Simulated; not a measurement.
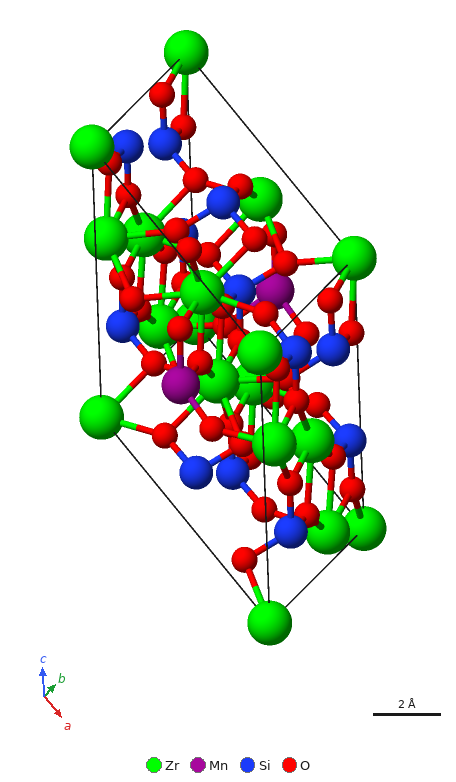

The input geometry (ball-and-stick view of the cell of the calculation, seen slightly off an axis). An atom can appear more than once, as a periodic image.

# Single-point calculation, with input and output: Zr8MnSi7O32 (charge −1) (part 1 of 2)

System: Zr8MnSi7O32 (defect cell, 48 atoms in the cell, total charge −1).
Method: DFT, PBEsol, plane waves, PAW, spin-polarised.

The structure derives from a Materials Project entry.

Input:
```yaml
crystal:
  lattice:
    - [0.0, 6.6775197511, -6.0234745389]
    - [-6.6775197511, 0.0, 6.0234745389]
    - [6.6775197511, 0.0, 6.0234745389]
  atoms:
    - { symbol: Zr, position: [0.5, 0.253633453, 0.753633453] }
    - { symbol: Zr, position: [0.0, 0.0, 0.0] }
    - { symbol: Zr, position: [0.5, 0.746366547, 0.246366547] }
    - { symbol: Zr, position: [0.0, 0.5, 0.5] }
    - { symbol: Zr, position: [0.5, 0.3784492205, 0.3818131514] }
    - { symbol: Zr, position: [-0.003363931, 0.1181868486, 0.6181868486] }
    - { symbol: Zr, position: [0.5, 0.8818131514, 0.8784492205] }
    - { symbol: Zr, position: [0.003363931, 0.6215507795, 0.1215507795] }
    - { symbol: Mn, position: [0.5, 1.0, 0.5], spin: 4.0 }
    - { symbol: Si, position: [0.0, 0.75, 0.75] }
    - { symbol: Si, position: [0.5, 0.5, 0.0] }
    - { symbol: Si, position: [0.0, 0.25, 0.25] }
    - { symbol: Si, position: [1.0062480348, 0.8743403421, 0.3743403421] }
    - { symbol: Si, position: [0.5, 0.6319076927, 0.6256596579] }
    - { symbol: Si, position: [0.9937519652, 0.3680923073, 0.8680923073] }
    - { symbol: Si, position: [0.5, 0.1256596579, 0.1319076927] }
    - { symbol: O, position: [0.3075385862, 0.7961152182, 0.2961152182] }
    - { symbol: O, position: [0.8171835442, 0.5716435069, 0.5662325751] }
    - { symbol: O, position: [0.3146120681, 0.3186897202, 0.8186897202] }
    - { symbol: O, position: [0.8171835442, 0.0662325751, 0.0716435069] }
    - { symbol: O, position: [0.0093377215, 0.6946252446, 0.3791767677] }
    - { symbol: O, position: [0.5, 0.4526412113, 0.6340456704] }
    - { symbol: O, position: [-0.0093377215, 0.1852875231, 0.8698390462] }
    - { symbol: O, position: [0.5, 0.942978265, 0.1268607631] }
    - { symbol: O, position: [1.0093377215, 0.8791767677, 0.1946252446] }
    - { symbol: O, position: [0.5, 0.6268607631, 0.442978265] }
    - { symbol: O, position: [-0.0093377215, 0.3698390462, 0.6852875231] }
    - { symbol: O, position: [0.5, 0.1340456704, 0.9526412113] }
    - { symbol: O, position: [0.1828164558, 0.2544599627, 0.2490490309] }
    - { symbol: O, position: [0.6924614138, -0.011423368, 0.488576632] }
    - { symbol: O, position: [0.1828164558, 0.7490490309, 0.7544599627] }
    - { symbol: O, position: [0.6853879319, 0.5040776521, 0.0040776521] }
    - { symbol: O, position: [0.5, 0.2038847818, 0.511423368] }
    - { symbol: O, position: [1.0054109318, 0.9337674249, 0.7509509691] }
    - { symbol: O, position: [0.5, 0.6813102798, 0.9959223479] }
    - { symbol: O, position: [0.9945890682, 0.4283564931, 0.2455400373] }
    - { symbol: O, position: [0.1838824981, 0.057021735, 0.557021735] }
    - { symbol: O, position: [0.6845515231, 0.8147124769, 0.8053747554] }
    - { symbol: O, position: [0.1814044591, 0.5473587887, 0.0473587887] }
    - { symbol: O, position: [0.6845515231, 0.3053747554, 0.3147124769] }
    - { symbol: O, position: [0.8185955409, 0.8659543296, 0.3659543296] }
    - { symbol: O, position: [0.3154484769, 0.6301609538, 0.6208232323] }
    - { symbol: O, position: [0.8161175019, 0.3731392369, 0.8731392369] }
    - { symbol: O, position: [0.3154484769, 0.1208232323, 0.1301609538] }
    - { symbol: O, position: [0.0054109318, 0.2509509691, 0.4337674249] }
    - { symbol: O, position: [0.5, 1.011423368, 0.7038847818] }
    - { symbol: O, position: [-0.0054109318, 0.7455400373, 0.9283564931] }
    - { symbol: O, position: [0.5, 0.4959223479, 0.1813102798] }
  host:
    lattice:
      - [-3.3387598755, 3.3387598755, 3.0117372694]
      - [3.3387598755, -3.3387598755, 3.0117372694]
      - [3.3387598755, 3.3387598755, -3.0117372694]
    atoms:
      - { symbol: Zr, position: [0.0, 0.0, 0.0] }
      - { symbol: Zr, position: [0.75, 0.25, 0.5] }
      - { symbol: Si, position: [0.5, 0.5, 0.0] }
      - { symbol: Si, position: [0.25, 0.75, 0.5] }
      - { symbol: O, position: [0.1359051509, 0.3196650466, 0.8162401043] }
      - { symbol: O, position: [0.0696650466, 0.7534249424, 0.6837598957] }
      - { symbol: O, position: [0.0696650466, 0.3859051509, 0.3162401043] }
      - { symbol: O, position: [0.5034249424, 0.3196650466, 0.1837598957] }
      - { symbol: O, position: [0.6803349534, 0.4965750576, 0.8162401043] }
      - { symbol: O, position: [0.6140948491, 0.9303349534, 0.6837598957] }
      - { symbol: O, position: [0.2465750576, 0.9303349534, 0.3162401043] }
      - { symbol: O, position: [0.6803349534, 0.8640948491, 0.1837598957] }
total_charge: -1
basis:
  ecutwfc: 420
  xc_grid: 2
kpoints:
  mp_grid: { grid: [2, 2, 2], shift: [0.5, 0.5, 0.5] }
hamiltonian:
  xc: pbesol
scf:
  occupations: { method: gaussian, width: 0.01 }
  n_extra_bands: 32
output:
  forces: true
  eigenvalues: true
magnetization:
  spin_polarized: true
```

Launch command:
```bash
dft run input.yaml --threads 4 --pin off --max-ram 10240MiB --backend cpu --events-out ev --progress --plain --runs-dir out
```

The program's output:
```
Warning: the band count 198 (scf.n_extra_bands) hosts the net moment |M| = 4.0000 μB (N_el = 332) but caps the reachable moment at 2·n_bands − N_el = 64.0000 μB, below the 216 bands that the automatic rule leaves for it — a moment growing past the seed, or the majority channel's smearing tail, pins there with fewer empty majority states than that count leaves; raise or omit scf.n_extra_bands unless the cap is intended
scf.n_extra_bands = 32 over 166 filled bands (N_el = 332.0): the run solves 198 bands
Engine: dft, x86_64-unknown-linux-gnu
Pseudopotentials: kind: paw
Pseudopotential: Zr, paw, valence charge 12, recommended cutoff 420 eV (normal), Zr.paw
Pseudopotential: Mn, paw, valence charge 15, recommended cutoff 420 eV (normal), Mn.paw
Pseudopotential: Si, paw, valence charge 4, recommended cutoff 420 eV (normal), Si.paw
Pseudopotential: O, paw, valence charge 6, recommended cutoff 420 eV (normal), O.paw
Functional definition: PBEsol
  exchange = pbesol_x
  correlation = pbesol_c
Crystal: 48 atoms, lattice volume = 537.165 Å³
Basis set: ecut = 420 eV, 10469 PW (Γ), exchange–correlation on 128×128×128 points (8 copies of the dense FFT grid, shifted against one another)
Bands: 198, of which v1, the nominal top of the filled ones, is band 166 counted from 1 (165 counted from 0)
Symmetry: 8 space group operations
Space group: I-42m (ITA 121), of the structure as read, at distance tolerance 8.1e-5 Å
Magnetic group: BNS 121.327 (UNI 987), of the structure as read, at distance tolerance 8.1e-5 Å
k-points: 3 of 8 (time reversal used)
Non-local potential: Zr, projectors of the file, l = 0: 3, l = 1: 2, l = 2: 2, l = 3: 2
Non-local potential: Mn, projectors of the file, l = 0: 3, l = 1: 2, l = 2: 3, l = 3: 1
Non-local potential: Si, projectors of the file, l = 0: 2, l = 1: 2, l = 2: 2
Non-local potential: O, projectors of the file, l = 0: 2, l = 1: 2, l = 2: 1
PAW form: soft (Blöchl's): semilocal exchange-correlation on the pseudo side does not see the compensation charge
PAW frozen core: Zr, regenerated for the run's functional, and the local potential with it (the file was generated under x = pbe(κ = 0.804, μ = 0.2195149727645171), c = pbe(β = 0.06672455060314922))
PAW frozen core: Mn, regenerated for the run's functional, and the local potential with it (the file was generated under x = pbe(κ = 0.804, μ = 0.2195149727645171), c = pbe(β = 0.06672455060314922))
PAW frozen core: Si, regenerated for the run's functional, and the local potential with it (the file was generated under x = pbe(κ = 0.804, μ = 0.2195149727645171), c = pbe(β = 0.06672455060314922))
PAW frozen core: O, regenerated for the run's functional, and the local potential with it (the file was generated under x = pbe(κ = 0.804, μ = 0.2195149727645171), c = pbe(β = 0.06672455060314922))
PAW one-centre angular grid: Zr, 590 points (default); XC on 64 Gauss nodes
PAW one-centre angular grid: Mn, 590 points (default); XC on 64 Gauss nodes
PAW one-centre angular grid: Si, 110 points (default); XC on 64 Gauss nodes
PAW one-centre angular grid: O, 110 points (default); XC on 64 Gauss nodes
Initial density: superposition of atomic densities (chi_scale 0.1, normalization cell, long waves kept (reshape's long-wave potential 0.27 eV rms))
Starting moments: Σ|m| = 4 μB on 1 of 48 sites
Initial wavefunctions: pseudopotential atomic-orbital guess
Functional: x = pbesol(κ = 0.804, μ = 0.12345679012345678), c = pbesol(β = 0.046)
SCF iter   1: F=—  HF=-59261.727312 eV  |F-HF|=—  |Δ(HF+E_count)|=         —  Δρ=4.10e-2 (↑4.10e-2 ↓3.64e-2)  dr2=4.25e1  dr2_m=2.13e-1  M=4.000 μB ∫|m|=4.082 μB  β_m=0.30  ethr=3.10e-3  ⟨swp⟩=6.0  Hψ=4231  notcnv=0  defer=79
Mixer restart at iter 1: flushing history
preconditioner: auto → Kerker (q_TF=auto, 2.518 Å⁻¹)  [metal: Δε(μ)=0.005 eV  Ē_g=14.512 eV  σ=0.010 eV  W_gap=0.28  n_scr=152 (ndim 8)  ℏωp=28.1 eV  f_vac=0.000  D(μ)=53.41/eV (n_scr^D=684)]
spin=Collinear: Kerker preconditioning applied to the charge; magnetization (m = ρ↑ − ρ↓) channel mixes plain (no charge-response kernel on spin).
SCF iter   2: F=—  HF=-59258.227724 eV  |F-HF|=—  |Δ(HF+E_count)|=    3.50e0  Δρ=2.65e-2 (↑2.65e-2 ↓2.61e-2)  dr2=2.34e1  dr2_m=7.39e-2  M=4.000 μB ∫|m|=4.035 μB  β_m=0.56  ethr=3.10e-3  ⟨swp⟩=2.5  Hψ=2418  notcnv=0  defer=153
SCF iter   3: F=—  HF=-59254.103114 eV  |F-HF|=—  |Δ(HF+E_count)|=    4.12e0  Δρ=9.87e-3 (↑8.74e-3 ↓9.87e-3)  dr2=4.97e0  dr2_m=1.12e-2  M=4.000 μB ∫|m|=4.047 μB  β_m=0.66  ethr=3.10e-3  ⟨swp⟩=3.0  Hψ=2137  notcnv=0  defer=153
SCF iter   4: F=—  HF=-59252.999934 eV  |F-HF|=—  |Δ(HF+E_count)|=    1.10e0  Δρ=6.36e-3 (↑6.36e-3 ↓4.75e-3)  dr2=1.11e0  dr2_m=7.84e-3  M=4.000 μB ∫|m|=4.030 μB  β_m=0.72  ethr=1.50e-3  ⟨swp⟩=3.2  Hψ=2323  notcnv=0  defer=153
SCF iter   5: F=—  HF=-59252.997105 eV  |F-HF|=—  |Δ(HF+E_count)|=   2.83e-3  Δρ=2.88e-3 (↑2.88e-3 ↓2.51e-3)  dr2=3.81e-1  dr2_m=3.02e-3  M=4.000 μB ∫|m|=4.030 μB  β_m=0.77  ethr=3.36e-4  ⟨swp⟩=2.5  Hψ=2324  notcnv=0  defer=157
SCF iter   6: F=—  HF=-59252.945487 eV  |F-HF|=—  |Δ(HF+E_count)|=   5.16e-2  Δρ=1.22e-3 (↑1.22e-3 ↓1.17e-3)  dr2=8.51e-2  dr2_m=1.89e-3  M=4.000 μB ∫|m|=4.029 μB  β_m=0.89  ethr=1.15e-4  ⟨swp⟩=2.2  Hψ=1705  notcnv=0  defer=157
SCF iter   7: F=—  HF=-59252.929282 eV  |F-HF|=—  |Δ(HF+E_count)|=   1.62e-2  Δρ=7.95e-4 (↑7.95e-4 ↓7.41e-4)  dr2=2.30e-2  dr2_m=5.24e-5  M=4.000 μB ∫|m|=4.028 μB  β_m=0.94  ethr=2.56e-5  ⟨swp⟩=2.5  Hψ=2290  notcnv=0  defer=157
SCF iter   8: F=—  HF=-59252.928751 eV  |F-HF|=—  |Δ(HF+E_count)|=   5.31e-4  Δρ=5.37e-4 (↑5.14e-4 ↓5.37e-4)  dr2=7.05e-3  dr2_m=2.29e-4  M=4.000 μB ∫|m|=4.028 μB  β_m=0.92  ethr=6.92e-6  ⟨swp⟩=2.8  Hψ=2297  notcnv=0  defer=157
SCF iter   9: F=—  HF=-59252.927491 eV  |F-HF|=—  |Δ(HF+E_count)|=   1.26e-3  Δρ=1.92e-4 (↑1.84e-4 ↓1.92e-4)  dr2=1.32e-3  dr2_m=2.67e-6  M=4.000 μB ∫|m|=4.029 μB  β_m=0.96  ethr=2.12e-6  ⟨swp⟩=2.2  Hψ=1836  notcnv=0  defer=157
SCF iter  10: F=—  HF=-59252.927510 eV  |F-HF|=—  |Δ(HF+E_count)|=   1.97e-5  Δρ=8.37e-5 (↑7.03e-5 ↓8.37e-5)  dr2=1.81e-4  dr2_m=8.10e-7  M=4.000 μB ∫|m|=4.029 μB  β_m=0.98  ethr=3.98e-7  ⟨swp⟩=2.0  Hψ=1673  notcnv=0  defer=157
SCF iter  11: F=—  HF=-59252.927525 eV  |F-HF|=—  |Δ(HF+E_count)|=   1.44e-5  Δρ=7.42e-5 (↑7.42e-5 ↓4.33e-5)  dr2=6.46e-5  dr2_m=1.85e-6  M=4.000 μB ∫|m|=4.029 μB  β_m=0.84  ethr=5.44e-8  ⟨swp⟩=2.0  Hψ=2232  notcnv=0  defer=157
SCF iter  12: F=—  HF=-59252.927492 eV  |F-HF|=—  |Δ(HF+E_count)|=   3.26e-5  Δρ=1.15e-5 (↑1.15e-5 ↓1.05e-5)  dr2=9.58e-6  dr2_m=1.36e-8  M=4.000 μB ∫|m|=4.029 μB  β_m=0.92  ethr=1.94e-8  ⟨swp⟩=2.0  Hψ=2202  notcnv=0  defer=157
SCF iter  13: F=—  HF=-59252.927492 eV  |F-HF|=—  |Δ(HF+E_count)|=   6.32e-7  Δρ=7.75e-6 (↑7.56e-6 ↓7.75e-6)  dr2=3.73e-6  dr2_m=9.27e-10  M=4.000 μB ∫|m|=4.029 μB  β_m=0.96  ethr=2.88e-9  ⟨swp⟩=2.0  Hψ=1480  notcnv=0  defer=157
SCF iter  14: F=—  HF=-59252.927491 eV  |F-HF|=—  |Δ(HF+E_count)|=   4.92e-7  Δρ=9.04e-6 (↑8.85e-6 ↓9.04e-6)  dr2=2.22e-6  dr2_m=8.12e-10  M=4.000 μB ∫|m|=4.029 μB  β_m=0.80  ethr=1.12e-9  ⟨swp⟩=2.0  Hψ=2153  notcnv=0  defer=157
SCF iter  15: F=—  HF=-59252.927491 eV  |F-HF|=—  |Δ(HF+E_count)|=   5.03e-7  Δρ=2.07e-6 (↑1.91e-6 ↓2.07e-6)  dr2=2.48e-7  dr2_m=2.64e-10  M=4.000 μB ∫|m|=4.029 μB  β_m=0.90  ethr=6.67e-10  ⟨swp⟩=2.0  Hψ=1771  notcnv=0  defer=157
SCF iter  16: F=—  HF=-59252.927491 eV  |F-HF|=—  |Δ(HF+E_count)|=   1.30e-8  Δρ=2.55e-6 (↑2.18e-6 ↓2.55e-6)  dr2=1.41e-7  dr2_m=8.39e-10  M=4.000 μB ∫|m|=4.029 μB  β_m=0.95  ethr=7.48e-11  ⟨swp⟩=2.0  Hψ=2159  notcnv=0  defer=157
SCF iter  17: F=-59252.927491 eV  HF=-59252.927491 eV  |F-HF|=2.61e-8  |Δ(HF+E_count)|=   2.38e-9  Δρ=1.30e-6 (↑1.30e-6 ↓1.28e-6)  dr2=3.52e-8  dr2_m=4.86e-11  M=4.000 μB ∫|m|=4.029 μB  ethr=3.01e-11  ⟨swp⟩=11.8  Hψ=5439  notcnv=0
SCF 1 converged in 17 iterations: F = -59252.927491 eV  dr2 = 3.52e-8
  greatest PAW one-centre occupation: 1.002 electrons in one spin orbital (limit 2), on the Mn atom at site 8 (counted from 0), in its partial waves of l = 1
```

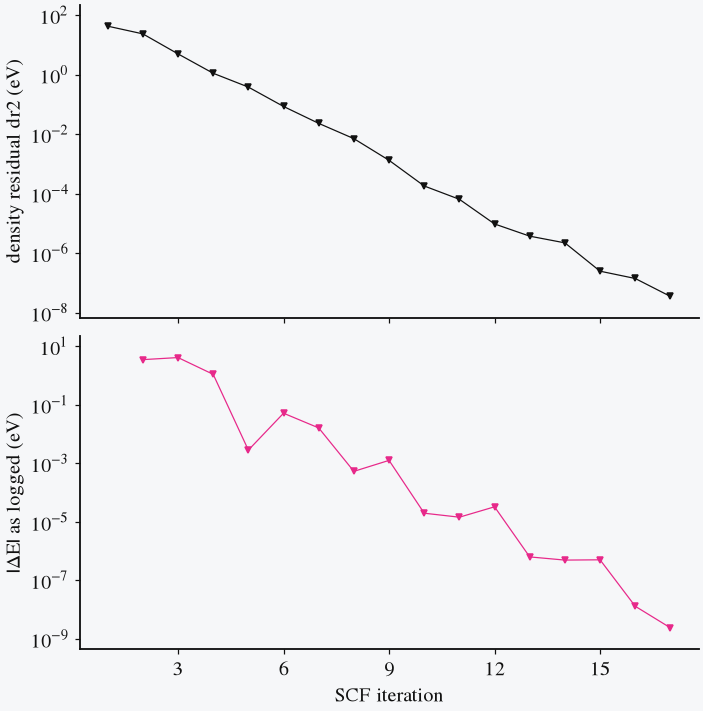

Convergence of the self-consistent field: density residual dr2 and size of the energy change against the SCF iteration. The residual falls at every step.

```
SCF converged after 17 iterations
Magnetization: 4.0000 μB (168.0000 up, 164.0000 down)
Absolute magnetization: 4.0309 μB (∫|ρ↑−ρ↓|, with the PAW one-centre terms)
Spin contamination: 0.0426 ħ² per cell (⟨S²⟩ above its minimum at these occupations)
Per-site moments (μB) at R_I (Å): [(0.003988682973420414, 0.8915658390913149), (0.00040201842601802096, 0.883909785433049), (0.003988682973420417, 0.8915658390913149), (0.00040201842601804655, 0.883909785433049), (0.014215874118342603, 0.845254718386072), (0.014215874118342752, 0.8452547183860722), (0.014215874118342912, 0.8452547183860719), (0.014215874118342778, 0.845254718386072), (2.853287076552744, 0.7531493864535702), (7.06145992309608e-5, 0.6725240625180366), (0.00034395750693271595, 0.6743019886857153), (7.061459923100206e-5, 0.6725240625180366), (0.0002684597568570218, 0.6689102928919782), (0.00026845975685688107, 0.668910292891978), (0.0002684597568569363, 0.6689102928919778), (0.0002684597568568967, 0.6689102928919777), (0.057701727908867885, 0.7531493864535704), (0.00032883575600175163, 0.6725240625180366), (0.0005313509027264385, 0.6743019886857153), (0.0003288357560018428, 0.6725240625180366), (0.0002702719620542168, 0.6738110686485265), (0.003135652836649785, 0.668910292891978), (0.0002702719620542668, 0.6738110686485265), (0.0017933273254898848, 0.6760000420276828), (0.0002702719620543193, 0.6738110686485262), (0.0017933273254897508, 0.6760000420276827), (0.00027027196205418847, 0.6738110686485265), (0.0031356528366498332, 0.6689102928919777), (0.0003288357560017474, 0.6725240625180368), (0.05770172790886765, 0.7531493864535702), (0.0003288357560016798, 0.6725240625180366), (0.0005313509027264379, 0.6743019886857158), (0.05770172790886816, 0.7531493864535702), (0.00032883575600174003, 0.6725240625180371), (0.0005313509027263982, 0.6743019886857154), (0.00032883575600179543, 0.6725240625180366), (0.0017933273254897952, 0.6760000420276827), (0.0002702719620541567, 0.6738110686485265), (0.0031356528366498723, 0.6689102928919778), (0.00027027196205419666, 0.6738110686485265), (0.00313565283664985, 0.6689102928919782), (0.00027027196205414646, 0.6738110686485268), (0.0017933273254898568, 0.6760000420276829), (0.0002702719620541937, 0.6738110686485265), (0.00032883575600161486, 0.6725240625180366), (0.057701727908868454, 0.7531493864535703), (0.00032883575600165644, 0.6725240625180366), (0.0005313509027265125, 0.6743019886857154)]
Free energy (F): -59252.927491 eV
Harris-Foulkes:  -59252.927491 eV  (|F-HF|=2.61e-8)
Internal energy: -59252.924902 eV  (E = F + TS)
E sigma→0 (E₀):  -59252.926196 eV
Entropy (-TS):   -0.002589 eV (-0.054 meV/atom)
Fermi energy:    10.321420 eV
--- Per-component energies (eV) ---
  E_band       = -1464.980080
  E_kinetic    = 8944.174766
  E_local      = -20106.905750  (includes V_loc(G=0)·N_el)
  E_nonlocal   = 2582.434838
  E_hartree    = 7127.740879
  E_xc         = -4144.383145
  E_vxc        = -5031.573752  (∫ρ·V_xc dr)
  E_paw        = -32841.267513  (= ΣΔE_a)
  E_vpaw       = -2108.670568  (= ΣTr[D̂ρ^β])
  E_aug_tail   = 0.079936  (compensation charges beyond the density's cutoff)
  E_ewald      = -20817.644464
  E_core_change = 2.845551  (= ΣΔE_core)
  E_smearing   = -0.002589  (= −TS)
  E_closure    = 0.000000  (closes the sum)
  E_deformation_potential = -17.491660  (in the stress; not in F)
  Σ components = -59252.927491   (vs F -59252.927491, Δ=0.00e0)
```

Cost: the run behind this (48 atoms in its input) took 40 s (wall time) on 4 threads of Intel Xeon Platinum 8488C (Sapphire Rapids), with a peak memory of 2.4 GiB. The machine was shared with other jobs. The program was a development build.
